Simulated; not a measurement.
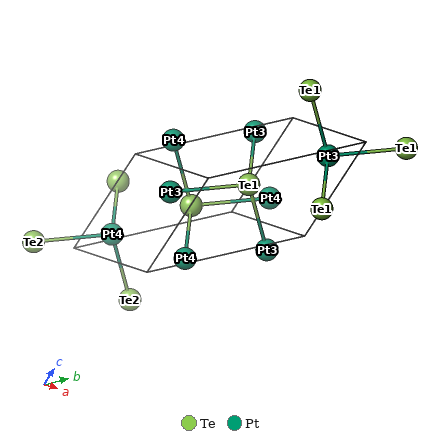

The system is TePt (R-3m, No. 166; 4 atoms in the cell); the picture shows the reference structure. The energy is mapped over the lattice constants a and c of the conventional cell. The first coordinate is: lattice constant a (and b); the second: lattice constant c. Nothing is relaxed (fractional coordinates fixed). Grid: 5 × 5 points. Points are written as (first, second). Energies: meV/atom, counted from the lowest grid point. Level of theory: DFT PBEsol, scalar-relativistic, plane waves, PAW. Settings: cutoff 420 eV, k-mesh 12×12×12, gaussian smearing 0.15 eV, no spin polarisation.

Its coordinates:

```
CELL_PARAMETERS angstrom
1.98182 1.14421 6.61146
-1.98182 1.14421 6.61146
0.00000 -2.28841 6.61146
ATOMIC_POSITIONS crystal
Te 0.59847 0.59847 0.59847
Te 0.40153 0.40153 0.40153
Pt 0.86982 0.86982 0.86982
Pt 0.13018 0.13018 0.13018
```

The input of one point:

```yaml
crystal:
  lattice:
    - [1.9818228244, 1.1442059412, 6.6114628326]
    - [-1.9818228244, 1.1442059412, 6.6114628326]
    - [0.0, -2.2884118823, 6.6114628326]
  atoms:
    - { symbol: Te, position: [0.5984717212, 0.5984717212, 0.5984717212] }
    - { symbol: Te, position: [0.4015282788, 0.4015282788, 0.4015282788] }
    - { symbol: Pt, position: [0.869823868, 0.869823868, 0.869823868] }
    - { symbol: Pt, position: [0.130176132, 0.130176132, 0.130176132] }
basis:
  ecutwfc: 420
kpoints:
  mp_grid: { grid: [12, 12, 12] }
hamiltonian:
  xc: pbesol
  pseudopotentials: { kind: paw, paw: { folder: soft_1 } }
scf:
  occupations: { method: gaussian, width: 0.15 }
output:
  forces: true
  stress: true
  eigenvalues: true
  write_density: true
  write_potential: true
  elf: true
  volumetric_format: npy
```

Range: lattice constant a (and b) from 3.765 to 4.162 Å; lattice constant c from 18.84 to 20.83 Å.

Question: What will the energy surface look like?

Answer: The lowest grid point is at (3.964 Å, 19.83 Å). It is the only kind of minimum in the scanned range. The highest grid point, (3.765 Å, 18.84 Å), lies 260 meV/atom above the lowest.

```csv
"lattice constant c ↓, lattice constant a (and b) →",3.765,3.865,3.964,4.063,4.162
20.83,73,15,20,75,171
20.33,99,18,5,47,133
19.83,138,32,0,27,102
19.34,191,58,6,17,79
18.84,260,99,24,17,65
```

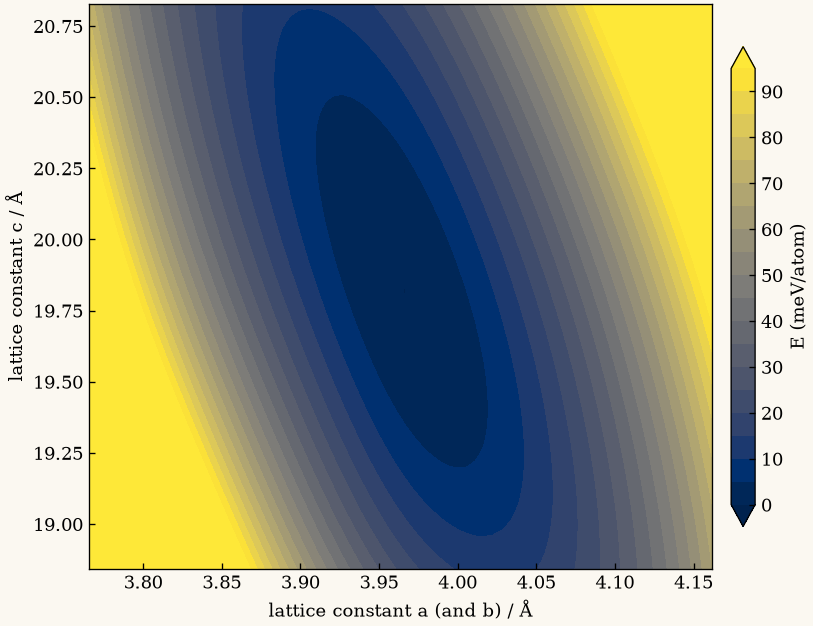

Drawn: filled contours, one colour for all values above the top of the scale. Between grid points the surface is interpolated.

Time for the 25 points that were run: 15 min on 2 threads of Arm Neoverse N1, on a shared host.
